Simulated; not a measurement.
# AlP: a line through a two-coordinate scan

One line of a two-coordinate grid on AlP (F-43m, No. 216; 4 atoms in the cell): equal normal strain along x, y and z is varied, at amplitude of mode 4 (102 cm⁻¹) = 0.000 Å.

The COD entry's cell or inner coordinates are ideal or old and differ from later refinements, so a difference from it is no clean test against experiment.

Method: DFT LDA, scalar-relativistic, plane waves, PAW.

## Step 1: The structure to begin with

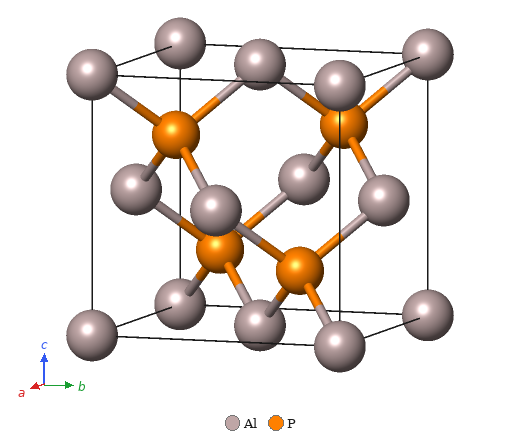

Start, viewed slightly off an axis; aluminium light grey, phosphorus orange. Atoms on the faces are drawn again on the opposite ones. The cell drawn here is the conventional one.

Structure file:

```
CELL_PARAMETERS angstrom
0.00000 2.71695 2.71695
2.71695 0.00000 2.71695
2.71695 2.71695 0.00000
ATOMIC_POSITIONS crystal
Al 0.00000 0.00000 0.00000
P 0.75000 0.75000 0.75000
```

This cell was relaxed beforehand with the same method: volume 20.06 Å³/atom, gap on the mesh 1.42 eV.

## Step 2: Plan of the line

The energy is mapped over a normal mode and a strain (zone-centre modes of the cell shown, which folds in the wave vector (0, 0, 1/2) of the primitive cell).

First coordinate, amplitude of mode 4 (102 cm⁻¹), largest displacement in the unstrained cell: 7 values from −0.263 Å. Second coordinate, equal normal strain along x, y and z: 7 values from −2.50 %.

Nothing else is relaxed (the pattern is fixed in fractional coordinates). Energies count from the relaxed high-symmetry cell. Points are written as (first, second).

The modes come from a phonon run on the reference cell, made beforehand.

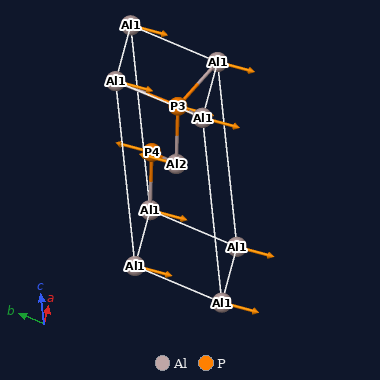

The reference structure; orange arrows give the pattern of the mode.

Displacement patterns for an amplitude of 1 (Å):

| atom | x1 | y1 | z1 |
| --- | --- | --- | --- |
| Al1 | 0.778 | -0.174 | 0.604 |
| Al2 | -0.778 | 0.174 | -0.604 |
| P3 | 0.763 | -0.171 | 0.591 |
| P4 | -0.763 | 0.171 | -0.591 |

## Step 3: Grid point (0.000 Å, −2.50 %)

Contents of input.yaml:

```yaml
crystal:
  lattice:
    - [0.0, -2.6490252667, -2.6490252667]
    - [-2.6490252667, 0.0, -2.6490252667]
    - [2.6490252667, 2.6490252667, -5.2980505334]
  atoms:
    - { symbol: Al, position: [0.0, 0.0, 0.0] }
    - { symbol: Al, position: [0.5, 0.5, 0.5] }
    - { symbol: P, position: [0.375, 0.375, 0.875] }
    - { symbol: P, position: [0.875, 0.875, 0.375] }
basis:
  ecutwfc: 420
kpoints:
  mp_grid: { grid: [9, 9, 8] }
hamiltonian:
  xc: lda
  pseudopotentials: { kind: paw, paw: { folder: soft_1 } }
scf:
  occupations: { method: gaussian, width: 0.05 }
output:
  forces: true
  stress: true
  eigenvalues: true
```

The run is started by

```sh
dft run input.yaml --threads 1 --pin off --max-ram 2048MiB --backend cpu --events-out ev --progress --plain --runs-dir out
```

Standard output:

```text
Warning: <dir> the record states the generating functional pbe (its physics header spells it `PBE`), which answers neither for hamiltonian.xc's functional nor for the lda family's — results may be inconsistent (PPs are generated against a specific XC)
Warning: <dir> the record states the generating functional pbe (its physics header spells it `PBE`), which answers neither for hamiltonian.xc's functional nor for the lda family's — results may be inconsistent (PPs are generated against a specific XC)
Warning: crystal.symmetry: narrowed to the stabiliser of the k-point mesh — unitary ops 12 → 4; excluded 8 operations that carry a point of the 9×9×8 mesh (shift [0, 0, 0]) off the mesh (the run samples exactly the mesh kpoints.mp_grid names, as under crystal.symmetry.detect: false, and its converged state has the mesh's symmetry, not the crystal's; ε∞, the Born charges and the force constants of a linear response (`dielectric:` by the response, `phonons.method: dfpt`) are averaged over those of the crystal's operations that the state keeps within a tolerance, where `mesh_tensors`, `unaveraged_element` or `gamma_mean_max_change_ev_ang2` stands beside them; a row that `dielectric.field_direction` solves alone is averaged likewise, with nothing beside; a Γ-centred mesh of equal divisions is mapped onto itself by every operation and keeps the whole group, as does a half-shifted one under kpoints.further_shifts: images)
Warning: RAYON_NUM_THREADS=1 ignored (pool sized by the plan → 1); use --threads N
Engine: dft, x86_64-unknown-linux-gnu
Pseudopotentials: kind: paw
Pseudopotential: Al, paw, valence charge 3, recommended cutoff 420 eV (normal), <dir>
Pseudopotential: P, paw, valence charge 5, recommended cutoff 420 eV (normal), <dir>
Functional definition: SPW92
  exchange = slater_x
  correlation = pw_c
Crystal: 4 atoms, lattice volume = 74.356 Å³
Basis set: ecut = 420 eV, 1443 PW (Γ)
Bands: 12, of which v1, the nominal top of the filled ones, is band 8 counted from 1 (7 counted from 0)
Symmetry: 4 space group operations
k-points: 185 of 648 (time reversal used)
Non-local potential: Al, projectors of the file, l = 0: 2, l = 1: 2, l = 2: 1
Non-local potential: P, projectors of the file, l = 0: 2, l = 1: 2, l = 2: 1
PAW form: soft (Blöchl's): semilocal exchange-correlation on the pseudo side does not see the compensation charge
PAW frozen core: Al, regenerated for the run's functional, and the local potential with it (the file was generated under x = pbe(κ = 0.804, μ = 0.2195149727645171), c = pbe(β = 0.06672455060314922))
PAW frozen core: P, regenerated for the run's functional, and the local potential with it (the file was generated under x = pbe(κ = 0.804, μ = 0.2195149727645171), c = pbe(β = 0.06672455060314922))
PAW one-centre angular grid: Al, 110 points (default); XC on 64 Gauss nodes
PAW one-centre angular grid: P, 110 points (default); XC on 64 Gauss nodes
Initial density: superposition of atomic densities (chi_scale 0.1, normalization cell, long waves kept (reshape's long-wave potential 0.00 eV rms))
Initial wavefunctions: pseudopotential atomic-orbital guess
Functional: x = slater, c = lda
SCF iter   1: F=—  HF=-2480.828368 eV  |F-HF|=—  |Δ(HF+E_count)|=         —  Δρ=4.96e-2  dr2=2.31e0  ethr=3.10e-3  ⟨swp⟩=7.3  Hψ=18271  notcnv=0
preconditioner: auto → none  [insulator: Δε(μ)=2.102 eV  Ē_g=9.123 eV  σ=0.050 eV  W_gap=1.00  n_scr=16 (ndim 8)  ℏωp=17.2 eV  f_vac=0.000  D(μ)=0.00/eV (n_scr^D=0)  ε∞_Penn≈4.6]
SCF iter   2: F=—  HF=-2480.017426 eV  |F-HF|=—  |Δ(HF+E_count)|=   8.11e-1  Δρ=1.89e-2  dr2=1.83e-1  ethr=3.10e-3  ⟨swp⟩=3.0  Hψ=6567  notcnv=0
SCF iter   3: F=—  HF=-2479.951817 eV  |F-HF|=—  |Δ(HF+E_count)|=   6.56e-2  Δρ=5.79e-3  dr2=1.88e-2  ethr=1.14e-3  ⟨swp⟩=3.0  Hψ=3735  notcnv=0
SCF iter   4: F=—  HF=-2479.945215 eV  |F-HF|=—  |Δ(HF+E_count)|=   6.60e-3  Δρ=5.69e-4  dr2=2.12e-4  ethr=1.18e-4  ⟨swp⟩=2.0  Hψ=3530  notcnv=0
SCF iter   5: F=—  HF=-2479.945132 eV  |F-HF|=—  |Δ(HF+E_count)|=   8.34e-5  Δρ=3.88e-5  dr2=1.46e-6  ethr=1.32e-6  ⟨swp⟩=2.5  Hψ=3577  notcnv=0
SCF iter   6: F=—  HF=-2479.945132 eV  |F-HF|=—  |Δ(HF+E_count)|=   1.50e-7  Δρ=1.14e-5  dr2=8.26e-8  ethr=6.25e-10  ⟨swp⟩=9.1  Hψ=14896  notcnv=0
SCF iter   7: F=-2479.945132 eV  HF=-2479.945132 eV  |F-HF|=1.50e-9  |Δ(HF+E_count)|=   2.58e-8  Δρ=1.42e-6  dr2=2.12e-9  ethr=5.17e-10  ⟨swp⟩=3.0  Hψ=9199  notcnv=0
SCF 1 converged in 7 iterations: F = -2479.945132 eV  dr2 = 2.12e-9
SCF converged after 7 iterations
Free energy (F): -2479.945132 eV
Harris-Foulkes:  -2479.945132 eV  (|F-HF|=1.50e-9)
Internal energy: -2479.945132 eV  (E = F + TS)
E sigma→0 (E₀):  -2479.945132 eV
Fermi energy:    6.430412 eV
--- Per-component energies (eV) ---
  E_band       = 17.170341
  E_kinetic    = 190.306994
  E_local      = -146.566636  (includes V_loc(G=0)·N_el)
  E_nonlocal   = 90.832257
  E_hartree    = 46.499695
  E_xc         = -222.361529
  E_vxc        = -185.441641  (∫ρ·V_xc dr)
  E_paw        = -1949.931390  (= ΣΔE_a)
  E_vpaw       = -24.960349  (= ΣTr[D̂ρ^β])
  E_aug_tail   = -0.000008  (compensation charges beyond the density's cutoff)
  E_ewald      = -489.070650
  E_core_change = 0.346136  (= ΣΔE_core)
  E_smearing   = -0.000000  (= −TS)
  E_closure    = 0.000000  (closes the sum)
  Σ components = -2479.945132   (vs F -2479.945132, Δ=0.00e0)
--- Forces (eV/Å), atoms counted from 1 ---
  atom   1  Al    -0.00009279    -0.00009279     0.00009731
  atom   2  Al    -0.00009279    -0.00009279     0.00009731
  atom   3  P      0.00009554     0.00009554    -0.00011348
  atom   4  P      0.00009554     0.00009554    -0.00011348
  max |Σ_I F_I| component: 3.23e-5 eV/Å
--- Stress (GPa, compression-positive) ---
        7.981083      -0.002555       0.002650
       -0.002555       7.981083       0.002650
        0.002650       0.002650       7.981079
  P = ⅓ Tr σ = 7.9811 GPa (79.811 kbar)
--- Band table (eV; the first three rows and the last of 185) ---
  k-point 0: bands = ["-6.2893", "-4.3641", "-0.2374", "4.9391", "4.9391", "5.7570", "5.7570", "5.7570", "8.7611", "9.6436", "10.3537", "10.3537"]
  k-point 1: bands = ["-6.2411", "-4.4924", "-0.0171", "4.9617", "4.9617", "5.3652", "5.7126", "5.7126", "8.7959", "9.8383", "10.4417", "10.4417"]
  k-point 2: bands = ["-6.0981", "-4.8069", "0.5717", "4.4768", "5.0287", "5.0287", "5.5949", "5.5949", "8.8998", "9.7974", "10.6612", "10.6612"]
  k-point 184: bands = ["-4.0177", "-4.0177", "0.5834", "0.5834", "2.6599", "2.6599", "3.7731", "3.7731", "9.1212", "9.1212", "11.0245", "11.0245"]
```

Run time: 9.3 s. Hardware: 1 thread of Intel Xeon 6975P-C (Granite Rapids), shared host; peak memory 0.48 GiB.

That is 137 meV from the zero.

## Step 4: The run at (0.000 Å, −1.67 %)

Changes to input.yaml since step 3:

```diff
@@ -2,5 +2,5 @@
   lattice:
-    - [0.0, -2.6490252667, -2.6490252667]
-    - [-2.6490252667, 0.0, -2.6490252667]
-    - [2.6490252667, 2.6490252667, -5.2980505334]
+    - [0.0, -2.6715759433, -2.6715759434]
+    - [-2.6715759433, 0.0, -2.6715759434]
+    - [2.6715759433, 2.6715759433, -5.3431518866]
   atoms:
```

The run is started by

```sh
dft run input.yaml --threads 1 --pin off --max-ram 2048MiB --backend cpu --events-out ev --progress --plain --runs-dir out
```

Standard output:

```text
Warning: <dir> the record states the generating functional pbe (its physics header spells it `PBE`), which answers neither for hamiltonian.xc's functional nor for the lda family's — results may be inconsistent (PPs are generated against a specific XC)
Warning: <dir> the record states the generating functional pbe (its physics header spells it `PBE`), which answers neither for hamiltonian.xc's functional nor for the lda family's — results may be inconsistent (PPs are generated against a specific XC)
Warning: crystal.symmetry: narrowed to the stabiliser of the k-point mesh — unitary ops 12 → 4; excluded 8 operations that carry a point of the 9×9×8 mesh (shift [0, 0, 0]) off the mesh (the run samples exactly the mesh kpoints.mp_grid names, as under crystal.symmetry.detect: false, and its converged state has the mesh's symmetry, not the crystal's; ε∞, the Born charges and the force constants of a linear response (`dielectric:` by the response, `phonons.method: dfpt`) are averaged over those of the crystal's operations that the state keeps within a tolerance, where `mesh_tensors`, `unaveraged_element` or `gamma_mean_max_change_ev_ang2` stands beside them; a row that `dielectric.field_direction` solves alone is averaged likewise, with nothing beside; a Γ-centred mesh of equal divisions is mapped onto itself by every operation and keeps the whole group, as does a half-shifted one under kpoints.further_shifts: images)
Warning: RAYON_NUM_THREADS=1 ignored (pool sized by the plan → 1); use --threads N
[... 7 set-up lines as earlier in the session ...]
Crystal: 4 atoms, lattice volume = 76.272 Å³
Basis set: ecut = 420 eV, 1479 PW (Γ)
Bands: 12, of which v1, the nominal top of the filled ones, is band 8 counted from 1 (7 counted from 0)
[... 1 set-up line as earlier in the session ...]
k-points: 185 of 648 (time reversal used)
[... 10 set-up lines as earlier in the session ...]
SCF iter   1: F=—  HF=-2480.865788 eV  |F-HF|=—  |Δ(HF+E_count)|=         —  Δρ=4.81e-2  dr2=2.25e0  ethr=3.10e-3  ⟨swp⟩=7.3  Hψ=18158  notcnv=0
preconditioner: auto → none  [insulator: Δε(μ)=2.138 eV  Ē_g=9.020 eV  σ=0.050 eV  W_gap=1.00  n_scr=16 (ndim 8)  ℏωp=17.0 eV  f_vac=0.000  D(μ)=0.00/eV (n_scr^D=0)  ε∞_Penn≈4.6]
SCF iter   2: F=—  HF=-2480.091875 eV  |F-HF|=—  |Δ(HF+E_count)|=   7.74e-1  Δρ=1.85e-2  dr2=1.81e-1  ethr=3.10e-3  ⟨swp⟩=3.0  Hψ=6565  notcnv=0
SCF iter   3: F=—  HF=-2480.029382 eV  |F-HF|=—  |Δ(HF+E_count)|=   6.25e-2  Δρ=5.82e-3  dr2=1.99e-2  ethr=1.13e-3  ⟨swp⟩=3.0  Hψ=3798  notcnv=0
SCF iter   4: F=—  HF=-2480.022674 eV  |F-HF|=—  |Δ(HF+E_count)|=   6.71e-3  Δρ=5.48e-4  dr2=2.04e-4  ethr=1.24e-4  ⟨swp⟩=2.0  Hψ=3467  notcnv=0
SCF iter   5: F=—  HF=-2480.022603 eV  |F-HF|=—  |Δ(HF+E_count)|=   7.17e-5  Δρ=3.88e-5  dr2=1.25e-6  ethr=1.28e-6  ⟨swp⟩=2.4  Hψ=3628  notcnv=0
SCF iter   6: F=—  HF=-2480.022604 eV  |F-HF|=—  |Δ(HF+E_count)|=   1.14e-6  Δρ=1.08e-5  dr2=8.24e-8  ethr=6.25e-10  ⟨swp⟩=9.1  Hψ=15076  notcnv=0
SCF iter   7: F=-2480.022604 eV  HF=-2480.022604 eV  |F-HF|=1.23e-9  |Δ(HF+E_count)|=   2.65e-8  Δρ=1.24e-6  dr2=1.72e-9  ethr=5.15e-10  ⟨swp⟩=3.0  Hψ=9177  notcnv=0
SCF 1 converged in 7 iterations: F = -2480.022604 eV  dr2 = 1.72e-9
SCF converged after 7 iterations
Free energy (F): -2480.022604 eV
Harris-Foulkes:  -2480.022604 eV  (|F-HF|=1.23e-9)
Internal energy: -2480.022604 eV  (E = F + TS)
E sigma→0 (E₀):  -2480.022604 eV
Fermi energy:    6.194348 eV
--- Per-component energies (eV) ---
  E_band       = 14.015862
  E_kinetic    = 188.532975
  E_local      = -150.341303  (includes V_loc(G=0)·N_el)
  E_nonlocal   = 90.277601
  E_hartree    = 47.408985
  E_xc         = -221.588019
  E_vxc        = -184.487301  (∫ρ·V_xc dr)
  E_paw        = -1949.716551  (= ΣΔE_a)
  E_vpaw       = -24.784397  (= ΣTr[D̂ρ^β])
  E_aug_tail   = -0.000007  (compensation charges beyond the density's cutoff)
  E_ewald      = -484.942422
  E_core_change = 0.346136  (= ΣΔE_core)
  E_smearing   = -0.000000  (= −TS)
  E_closure    = 0.000000  (closes the sum)
  Σ components = -2480.022604   (vs F -2480.022604, Δ=0.00e0)
--- Forces (eV/Å), atoms counted from 1 ---
  atom   1  Al    -0.00008823    -0.00008823     0.00008928
  atom   2  Al    -0.00008823    -0.00008823     0.00008928
  atom   3  P      0.00009555     0.00009555    -0.00009812
  atom   4  P      0.00009555     0.00009555    -0.00009812
  max |Σ_I F_I| component: 1.77e-5 eV/Å
--- Stress (GPa, compression-positive) ---
        5.040721      -0.002390       0.002408
       -0.002390       5.040721       0.002408
        0.002408       0.002408       5.040693
  P = ⅓ Tr σ = 5.0407 GPa (50.407 kbar)
--- Band table (eV; the first three rows and the last of 185) ---
  k-point 0: bands = ["-6.3945", "-4.5369", "-0.3776", "4.6916", "4.6916", "5.4948", "5.4948", "5.4948", "8.4023", "9.1579", "10.0580", "10.0580"]
  k-point 1: bands = ["-6.3476", "-4.6587", "-0.1653", "4.7139", "4.7139", "5.1040", "5.4514", "5.4514", "8.4372", "9.3754", "10.1429", "10.1437"]
  k-point 2: bands = ["-6.2085", "-4.9595", "0.4047", "4.2254", "4.7800", "4.7800", "5.3364", "5.3364", "8.5409", "9.4099", "10.3583", "10.3583"]
  k-point 184: bands = ["-4.2003", "-4.2003", "0.4030", "0.4030", "2.4709", "2.4709", "3.5640", "3.5640", "8.8606", "8.8606", "10.7208", "10.7208"]
```

Run time: 9.5 s. Hardware: 1 thread of Intel Xeon 6975P-C (Granite Rapids), shared host; peak memory 0.48 GiB.

Energy on the map's scale: 60 meV.

## Step 5: Point (0.000 Å, −0.83 %)

Changes to input.yaml since step 4:

```diff
@@ -2,5 +2,5 @@
   lattice:
-    - [0.0, -2.6715759433, -2.6715759434]
-    - [-2.6715759433, 0.0, -2.6715759434]
-    - [2.6715759433, 2.6715759433, -5.3431518866]
+    - [0.0, -2.6943983149, -2.6943983149]
+    - [-2.6943983149, 0.0, -2.6943983149]
+    - [2.6943983149, 2.6943983149, -5.3887966297]
   atoms:
@@ -23 +23,5 @@
   eigenvalues: true
+  write_density: true
+  write_potential: true
+  elf: true
+  volumetric_format: npy
```

The run is started by

```sh
dft run input.yaml --threads 1 --pin off --max-ram 2048MiB --backend cpu --events-out ev --progress --plain --runs-dir out
```

Standard output:

```text
[... 34 lines left out ...]
SCF 1 converged in 7 iterations: F = -2480.067832 eV  dr2 = 9.06e-10
SCF converged after 7 iterations
Free energy (F): -2480.067832 eV
Harris-Foulkes:  -2480.067832 eV  (|F-HF|=6.38e-10)
Internal energy: -2480.067832 eV  (E = F + TS)
E sigma→0 (E₀):  -2480.067832 eV
Fermi energy:    5.962421 eV
--- Per-component energies (eV) ---
  E_band       = 10.924154
  E_kinetic    = 186.797395
  E_local      = -154.123714  (includes V_loc(G=0)·N_el)
  E_nonlocal   = 89.753917
  E_hartree    = 48.326820
  E_xc         = -220.822503
  E_vxc        = -183.541164  (∫ρ·V_xc dr)
  E_paw        = -1949.511065  (= ΣΔE_a)
  E_vpaw       = -24.616242  (= ΣTr[D̂ρ^β])
  E_aug_tail   = -0.000007  (compensation charges beyond the density's cutoff)
  E_ewald      = -480.834812
  E_core_change = 0.346136  (= ΣΔE_core)
  E_smearing   = -0.000000  (= −TS)
  E_closure    = 0.000000  (closes the sum)
  Σ components = -2480.067832   (vs F -2480.067832, Δ=0.00e0)
--- Forces (eV/Å), atoms counted from 1 ---
  atom   1  Al    -0.00008140    -0.00008140     0.00008524
  atom   2  Al    -0.00008140    -0.00008140     0.00008524
  atom   3  P      0.00007973     0.00007973    -0.00009006
  atom   4  P      0.00007973     0.00007973    -0.00009006
  max |Σ_I F_I| component: 9.64e-6 eV/Å
--- Stress (GPa, compression-positive) ---
        2.366465      -0.002170       0.002241
       -0.002170       2.366465       0.002241
        0.002241       0.002241       2.366490
  P = ⅓ Tr σ = 2.3665 GPa (23.665 kbar)
--- Band table (eV; the first three rows and the last of 185) ---
  k-point 0: bands = ["-6.4979", "-4.7064", "-0.5153", "4.4495", "4.4495", "5.2379", "5.2379", "5.2379", "8.0484", "8.6789", "9.7668", "9.7668"]
  k-point 1: bands = ["-6.4523", "-4.8221", "-0.3108", "4.4715", "4.4715", "4.8474", "5.1955", "5.1955", "8.0833", "8.9125", "9.8358", "9.8504"]
  k-point 2: bands = ["-6.3170", "-5.1095", "0.2408", "3.9780", "4.5367", "4.5367", "5.0831", "5.0831", "8.1868", "9.0174", "10.0601", "10.0601"]
  k-point 184: bands = ["-4.3797", "-4.3797", "0.2257", "0.2257", "2.2864", "2.2864", "3.3591", "3.3591", "8.6029", "8.6029", "10.4190", "10.4190"]
```

Wall time 16 s (1 thread of Intel Xeon 6975P-C (Granite Rapids), shared host); peak memory 0.49 GiB.

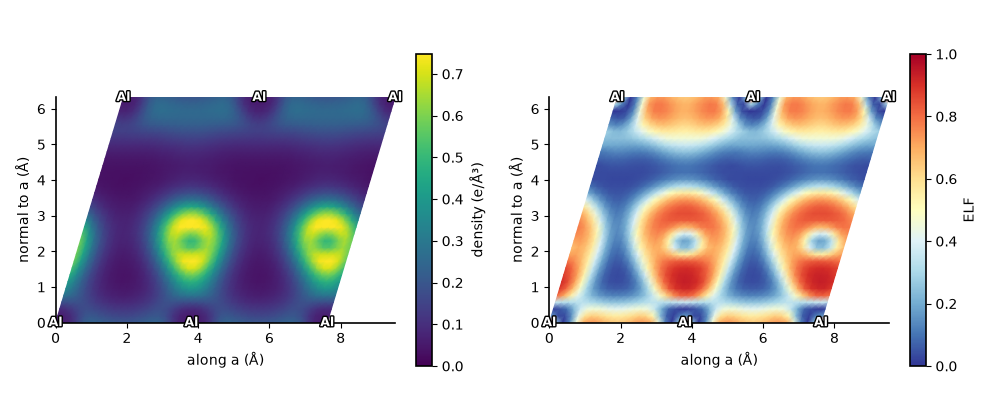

Density (left) and ELF (right) in a lattice plane of the grid's cell (edges 3.81 and 6.60 Å, at 0.000 of the third edge), which holds Al. Only atoms in the plane are labelled. Both are smooth fields of the valence electrons: close to the nuclei they are not physical.

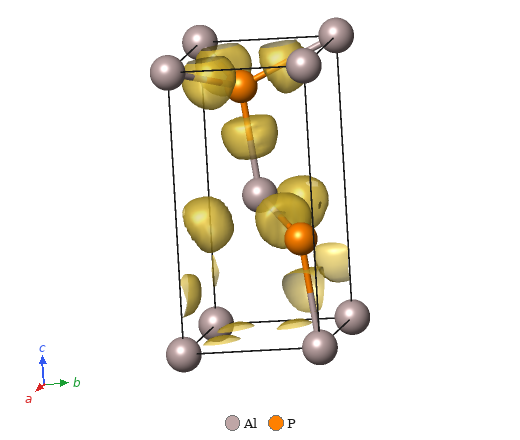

Surface of ELF = 0.85, drawn in one cell.

Maxima of ELF outside the ion cores: 0.94 on the Al–P line, 1.1 Å from Al.

On the map this point reads 14 meV.

(Part 1 of 2 ends here.)
